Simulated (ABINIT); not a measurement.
Run report: CdS, geometry relaxation

The run: geometry relaxation of CdS (I-4m2, 2 atoms in the cell). Method and program: Kohn-Sham DFT of a periodic cell, PBE, JTH PAW PBE v2.0, no spin polarisation (ABINIT 10.8.3).

The structure derives from an entry of the Crystallography Open Database. The geometry was changed: uniaxial strain of -1 %.

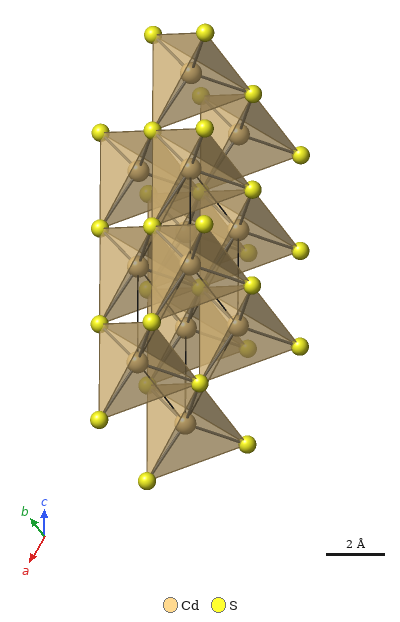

The input geometry (polyhedral view of the reduced cell, repeated 1 × 1 × 2, seen at an oblique angle; polyhedra are completed across the faces of the cell). An atom can appear more than once, as a periodic image.

Input
```
pp_dirpath "./"
pseudos "Cd.GGA_PBE-JTH.xml, S.GGA_PBE-JTH.xml"

acell 7.7554037032 7.7554037032 7.7942771716
rprim
     0.0000000000     0.7106511090     0.7035445979
     0.7106511090     0.0000000000     0.7035445979
     0.7071067812     0.7071067812     0.0000000000
ntypat 2
znucl 48 16
natom 2
typat 1 2
xred
     0.0000000000     0.0000000000     0.0000000000
     0.7500000000     0.7500000000     0.7500000000
chkprim 0
chksymtnons 0
tolsym 1.0e-6

ecut 22.0
pawecutdg 44.0
pawxcdev 0

kptopt 1
ngkpt 5 5 5
nshiftk 1
shiftk 0.0 0.0 0.0

ixc 11

nband 13
occopt 3
tsmear 0.00183747

nstep 100
tolvrs 1.0e-9

iomode 3
prtwf 0
prtden 0
prteig 0
prtebands 0
enunit 1

ionmov 22
ntime 60
tolmxf 0.0001
```

Run on 1 thread of Arm Neoverse V1, 24 GiB of memory available, shared host.

Command:
```bash
abinit run.abi > log 2>&1
```

Log
```
.Version 10.8.3 of ABINIT
 Symmetries : space group I-4 m 2 (#119); Bravais tI (body-center tetrag.)
================================================================================
 Values of the parameters that define the memory need of the present run
     intxc =       0    ionmov =      22      iscf =      17    lmnmax =      18
     lnmax =       6     mgfft =      36  mpssoang =       3    mqgrid =    3001
     natom =       2  nloc_mem =       2    nspden =       1   nspinor =       1
    nsppol =       1      nsym =       8    n1xccc =       1    ntypat =       2
    occopt =       3   xclevel =       2
       mpw =        1642          nfft =       46656          nkpt =          18
 PAW method is used; the additional fine FFT grid is defined by:
   mgfftf=        48    nfftf =    110592
================================================================================
================================================================================

--------------------------------------------------------------------------------
------------- Echo of variables that govern the present computation ------------
--------------------------------------------------------------------------------
 -outvars: echo values of preprocessed input variables --------
            acell      7.7554037032E+00  7.7554037032E+00  7.7942771716E+00 Bohr
              amu      1.12411000E+02  3.20660000E+01
          chkprim           0
      chksymtnons           0
             ecut      2.20000000E+01 Hartree
           enunit           1
           ionmov          22
              ixc          11
         kptrlatt        5    0    0      0    5    0      0    0    5
          kptrlen      3.87770185E+01
            natom           2
            nband          13
            ngfft          36      36      36
          ngfftdg          48      48      48
             nkpt          18
            nstep         100
             nsym           8
            ntime          60
           ntypat           2
           occopt           3
        pawecutdg      4.40000000E+01 Hartree
         pawxcdev           0
           prtden           0
        prtebands           0
           prteig           0
            prtwf           0
            rprim      0.0000000000E+00  7.1065110900E-01  7.0354459790E-01
                       7.1065110900E-01  0.0000000000E+00  7.0354459790E-01
                       7.0710678120E-01  7.0710678120E-01  0.0000000000E+00
          spgroup         119
           tolmxf      1.00000000E-04
           tolsym      1.00000000E-06
           tolvrs      1.00000000E-09
           tsmear      1.83747000E-03 Hartree
            typat      1  2
           useylm           1
           xangst      0.0000000000E+00  0.0000000000E+00  0.0000000000E+00
                       4.3747499971E+00  4.3747499971E+00  4.3310024970E+00
            xcart      0.0000000000E+00  0.0000000000E+00  0.0000000000E+00
                       8.2670793638E+00  8.2670793638E+00  8.1844085699E+00
             xred      0.0000000000E+00  0.0000000000E+00  0.0000000000E+00
                       7.5000000000E-01  7.5000000000E-01  7.5000000000E-01
            znucl       48.00000   16.00000

================================================================================

 chkinp: Checking input parameters for consistency.

================================================================================
== DATASET  1 ==================================================================

--- !DatasetInfo
iteration_state: {dtset: 1, }
dimensions: {natom: 2, nkpt: 18, mband: 13, nsppol: 1, nspinor: 1, nspden: 1, mpw: 1642, }
cutoff_energies: {ecut:  22.0, pawecutdg:  44.0, }
electrons: {nelect:   1.80000000E+01, charge:   0.00000000E+00, occopt:   3.00000000E+00, tsmear:   1.83747000E-03, }
meta: {optdriver: 0, ionmov: 22, optcell: 0, iscf: 17, paral_kgb: 0, }
...

 Exchange-correlation functional for the present dataset will be:
  GGA: Perdew-Burke-Ernzerhof functional - ixc=11
  J.P.Perdew, K.Burke, M.Ernzerhof, PRL 77, 3865 (1996)

 Real(R)+Recip(G) space primitive vectors, cartesian coordinates (Bohr,Bohr^-1):
 R(1)=  0.0000000  5.5113862  5.4562724  G(1)= -0.0907213  0.0907213  0.0916377
 R(2)=  5.5113862  0.0000000  5.4562724  G(2)=  0.0907213 -0.0907213  0.0916377
 R(3)=  5.5113862  5.5113862  0.0000000  G(3)=  0.0907213  0.0907213 -0.0916377
 Unit cell volume ucvol=  3.3147268E+02 bohr^3
 Angles (23,13,12)=  5.98340510E+01  5.98340510E+01  6.03318981E+01 degrees

 Coarse grid specifications (used for wave-functions):

 getcut: wavevector=  0.0000  0.0000  0.0000  ngfft=  36  36  36
         ecut(hartree)=     22.000   => boxcut(ratio)=   2.18751

 Fine grid specifications (used for densities):

 getcut: wavevector=  0.0000  0.0000  0.0000  ngfft=  48  48  48
         ecut(hartree)=     44.000   => boxcut(ratio)=   2.06240

--- Pseudopotential description ------------------------------------------------
- pspini: atom type   1  psp file is ./Cd.GGA_PBE-JTH.xml
 Pseudopotential format is: paw10
 basis_size (lnmax)=  6 (lmn_size= 18), orbitals=   0   0   1   1   2   2
 Spheres core radius: rc_sph= 2.50233826
 Shapefunction is BESSEL type: shapef(r,l)=aa(1,l)*jl(q(1,l)*r)+aa(2,l)*jl(q(2,l)*r)
 Radius for shape functions =  2.31074885
 Compensation charge density is not taken into account in XC energy/potential

- pspini: atom type   2  psp file is ./S.GGA_PBE-JTH.xml
 Pseudopotential format is: paw10
 basis_size (lnmax)=  4 (lmn_size=  8), orbitals=   0   0   1   1
 Spheres core radius: rc_sph= 1.90380259
 Shapefunction is SIN type: shapef(r)=[sin(pi*r/rshp)/(pi*r/rshp)]**2
 Radius for shape functions =  1.40128485
 Compensation charge density is not taken into account in XC energy/potential

   5.23237762E+02                                ecore*ucvol(ha*bohr**3)
--------------------------------------------------------------------------------

================================================================================

=== [ionmov=22] Limited-memory Broyden-Fletcher-Goldfarb-Shanno method
================================================================================

--- Iteration: ( 1/60) Internal Cycle: (1/1)
--------------------------------------------------------------------------------

---SELF-CONSISTENT-FIELD CONVERGENCE--------------------------------------------

--- !BeginCycle
iteration_state: {dtset: 1, itime: 1, icycle: 1, }
solver: {iscf: 17, nstep: 100, nline: 4, wfoptalg: 10, }
tolerances: {tolvrs: 1.00E-09, }
...

     iter   Etot(hartree)      deltaE(h)  residm     nres2
 ETOT  1  -57.851824410730    -5.785E+01 1.499E-01 6.227E+00
 ETOT  2  -57.920866654373    -6.904E-02 1.949E-01 3.657E+01
 ETOT  3  -57.923627339675    -2.761E-03 1.172E-01 1.025E+00
 ETOT  4  -57.921834503991     1.793E-03 6.484E-02 1.563E-01
 ETOT  5  -57.922054227556    -2.197E-04 8.554E-02 1.592E-02
 ETOT  6  -57.922122487929    -6.826E-05 6.883E-02 4.701E-03
 ETOT  7  -57.922144135267    -2.165E-05 7.988E-02 5.361E-03
 ETOT  8  -57.922148728354    -4.593E-06 3.221E-02 6.767E-03
 ETOT  9  -57.922156265379    -7.537E-06 2.778E-02 1.049E-02
 ETOT 10  -57.922168245987    -1.198E-05 3.380E-02 1.370E-02
 ETOT 11  -57.922166101892     2.144E-06 1.080E-02 7.820E-06
 ETOT 12  -57.922166560469    -4.586E-07 1.109E-02 4.983E-07
 ETOT 13  -57.922166608234    -4.777E-08 4.437E-03 6.468E-08
 ETOT 14  -57.922166618333    -1.010E-08 4.586E-03 1.615E-08
 ETOT 15  -57.922166620856    -2.523E-09 2.073E-03 2.015E-09
 ETOT 16  -57.922166621552    -6.966E-10 1.454E-03 5.461E-10

 At SCF step   16       nres2   =  5.46E-10 < tolvrs=  1.00E-09 =>converged.

 Cartesian components of stress tensor (hartree/bohr^3)
  sigma(1 1)= -1.20628529E-04  sigma(3 2)=  7.18517864E-14
  sigma(2 2)= -1.20628529E-04  sigma(3 1)=  7.18519362E-14
  sigma(3 3)= -1.25907320E-04  sigma(2 1)= -1.42267566E-13

--- !ResultsGS
iteration_state: {dtset: 1, itime: 1, icycle: 1, }
comment   : Summary of ground state results
lattice_vectors:
- [  0.0000000,   5.5113862,   5.4562724, ]
- [  5.5113862,   0.0000000,   5.4562724, ]
- [  5.5113862,   5.5113862,   0.0000000, ]
lattice_lengths: [   7.75540,    7.75540,    7.79428, ]
lattice_angles: [ 59.834,  59.834,  60.332, ] # degrees, (23, 13, 12)
lattice_volume:   3.3147268E+02
convergence: {deltae: -6.966E-10, res2:  5.461E-10, residm:  1.454E-03, diffor: null, }
etotal    :  -5.79221666E+01
entropy   :   0.00000000E+00
fermie    :   1.58398343E-01
cartesian_stress_tensor: # hartree/bohr^3
- [ -1.20628529E-04,  -1.42267566E-13,   7.18519362E-14, ]
- [ -1.42267566E-13,  -1.20628529E-04,   7.18517864E-14, ]
- [  7.18519362E-14,   7.18517864E-14,  -1.25907320E-04, ]
pressure_GPa:   3.6008E+00
xred      :
- [  0.0000E+00,   0.0000E+00,   0.0000E+00, Cd]
- [  7.5000E-01,   7.5000E-01,   7.5000E-01,  S]
cartesian_forces: # hartree/bohr
- [ -0.00000000E+00,  -0.00000000E+00,   0.00000000E+00, ]
- [ -0.00000000E+00,  -0.00000000E+00,   0.00000000E+00, ]
force_length_stats: {min:   0.00000000E+00, max:   0.00000000E+00, mean:   0.00000000E+00, }
...

 Integrated electronic density in atomic spheres:
 ------------------------------------------------
 Atom  Sphere_radius  Integrated_density
    1        2.50234         10.47726337
    2        1.90380          3.59075248

---OUTPUT-----------------------------------------------------------------------

 Cartesian coordinates (xcart) [bohr]
  0.00000000000000E+00  0.00000000000000E+00  0.00000000000000E+00
  8.26707936375938E+00  8.26707936375938E+00  8.18440856988002E+00
 Reduced coordinates (xred)
  0.00000000000000E+00  0.00000000000000E+00  0.00000000000000E+00
  7.50000000000000E-01  7.50000000000000E-01  7.50000000000000E-01
 Cartesian forces (fcart) [Ha/bohr]; max,rms= 0.00000E+00 0.00000E+00 (free atoms)
 -0.00000000000000E+00 -0.00000000000000E+00  0.00000000000000E+00
 -0.00000000000000E+00 -0.00000000000000E+00  0.00000000000000E+00
 Gradient of E wrt nuclear positions in reduced coordinates (gred)
 -0.00000000000000E+00 -0.00000000000000E+00 -0.00000000000000E+00
 -0.00000000000000E+00 -0.00000000000000E+00 -0.00000000000000E+00
 Total energy (etotal) [Ha]= -5.79221666215523E+01

 At Broyd/MD step   1, gradients are converged :
  max grad (force/stress) = 0.0000E+00 < tolmxf= 1.0000E-04 ha/bohr (free atoms)

================================================================================

 ----iterations are completed or convergence reached----

 Mean square residual over all n,k,spin=   10.079E-06; max=  14.544E-04
 reduced coordinates (array xred) for    2 atoms
       0.000000000000      0.000000000000      0.000000000000
       0.750000000000      0.750000000000      0.750000000000
 rms dE/dt=  5.2765E-27; max dE/dt=  6.4623E-27; dE/dt below (all hartree)
    1       0.000000000000      0.000000000000      0.000000000000
    2       0.000000000000      0.000000000000      0.000000000000

 cartesian coordinates (angstrom) at end:
    1      0.00000000000000     0.00000000000000     0.00000000000000
    2      4.37474999706005     4.37474999706005     4.33100249696152

 cartesian forces (hartree/bohr) at end:
    1     -0.00000000000000    -0.00000000000000     0.00000000000000
    2     -0.00000000000000    -0.00000000000000     0.00000000000000
 frms,max,avg= 0.0000000E+00 0.0000000E+00   0.000E+00  0.000E+00  0.000E+00 h/b

 cartesian forces (eV/Angstrom) at end:
    1     -0.00000000000000    -0.00000000000000     0.00000000000000
    2     -0.00000000000000    -0.00000000000000     0.00000000000000
 frms,max,avg= 0.0000000E+00 0.0000000E+00   0.000E+00  0.000E+00  0.000E+00 e/A
 length scales=  7.755403703200  7.755403703200  7.794277171600 bohr
              =  4.103982898302  4.103982898302  4.124553851874 angstroms
 Fermi (or HOMO) energy (eV) =   4.31024   Average Vxc (eV)=  -8.97532
 Eigenvalues (   eV  ) for nkpt=  18  k points:
 kpt#   1, nband= 13, wtk=  0.00800, kpt=  0.0000  0.0000  0.0000 (reduced coord)
  -8.72982   -4.06571   -4.06571   -4.05956   -3.57396   -3.56972    3.69968    3.69968
   3.72987    4.85280   10.21664   10.21664   10.21976
 prteigrs : prtvol=0 or 1, do not print more k-points.

--- !EnergyTerms
iteration_state     : {dtset: 1, itime: 1, icycle: 1, }
comment             : Components of total free energy in Hartree
kinetic             :  1.72980851999009E+01
hartree             :  1.42162291800698E+01
xc                  : -6.90656852402278E+00
Ewald energy        : -4.28169340225501E+01
psp_core            :  1.57852456813468E+00
local_psp           : -4.43431137134927E+01
PAW spherical_terms :  3.05160400293980E+00
internal            : -5.79221733090204E+01
'-kT*entropy'       : -1.41711372770337E-08
total_energy        : -5.79221733231915E+01
total_energy_eV     : -1.57614263050402E+03
...

--- !EnergyTermsDC
iteration_state     : {dtset: 1, itime: 1, icycle: 1, }
comment             : '"Double-counting" decomposition of free energy'
band_energy         : -1.59839858992243E+00
Ewald energy        : -4.28169340225501E+01
psp_core            :  1.57852456813468E+00
xc_dc               : -1.34272883276475E+01
PAW spherical_terms : -1.65807023539580E+00
internal            : -5.79221666073811E+01
'-kT*entropy'       : -1.41711372770337E-08
total_energy_dc     : -5.79221666215523E+01
total_energy_dc_eV  : -1.57614244814313E+03
...

--- !EnergyTermsWithPAWCore
iteration_state     : {dtset: 1, itime: 1, icycle: 1, }
comment             : 'Components of total free energy, including PAW core contributions'
Total energy        : -5.99392122546689E+03
Total energy DC     : -5.99392121876525E+03
Total energy (eV)   : -1.63102905594163E+05
Total energy DC (eV): -1.63102905411802E+05
...

 Cartesian components of stress tensor (hartree/bohr^3)
  sigma(1 1)= -1.20628529E-04  sigma(3 2)=  7.18517864E-14
  sigma(2 2)= -1.20628529E-04  sigma(3 1)=  7.18519362E-14
  sigma(3 3)= -1.25907320E-04  sigma(2 1)= -1.42267566E-13

-Cartesian components of stress tensor (GPa)         [Pressure=  3.6008E+00 GPa]
- sigma(1 1)= -3.54901386E+00  sigma(3 2)=  2.11395254E-09
- sigma(2 2)= -3.54901386E+00  sigma(3 1)=  2.11395695E-09
- sigma(3 3)= -3.70432123E+00  sigma(2 1)= -4.18565629E-09

== END DATASET(S) ==============================================================
================================================================================

 -outvars: echo values of variables after computation  --------
            acell      7.7554037032E+00  7.7554037032E+00  7.7942771716E+00 Bohr
           etotal     -5.7922166622E+01
            fcart     -0.0000000000E+00 -0.0000000000E+00  0.0000000000E+00
                      -0.0000000000E+00 -0.0000000000E+00  0.0000000000E+00
            rprim      0.0000000000E+00  7.1065110900E-01  7.0354459790E-01
                       7.1065110900E-01  0.0000000000E+00  7.0354459790E-01
                       7.0710678120E-01  7.0710678120E-01  0.0000000000E+00
           strten     -1.2062852938E-04 -1.2062852938E-04 -1.2590731964E-04
                       7.1851786415E-14  7.1851936244E-14 -1.4226756554E-13
           xangst      0.0000000000E+00  0.0000000000E+00  0.0000000000E+00
                       4.3747499971E+00  4.3747499971E+00  4.3310024970E+00
             xred      0.0000000000E+00  0.0000000000E+00  0.0000000000E+00
                       7.5000000000E-01  7.5000000000E-01  7.5000000000E-01
 Calculation completed.
```

Key numbers

| quantity | value |
| --- | --- |
| outcome | converged |
| space group (tolerance 0.01 Å) | I-4m2 (119) |
| electrons treated | 18 |
| free energy | −1576.1424 eV |
| Fermi energy | 4.310 eV |
| gap on the k-point mesh | 1.12 eV |
| pressure | 3.60 GPa |
| final volume | 49.12 Å³ |
| largest force (length of the vector) | under 0.001 eV/Å |
| wall time | 23 s |
| peak memory | 0.12 GiB |
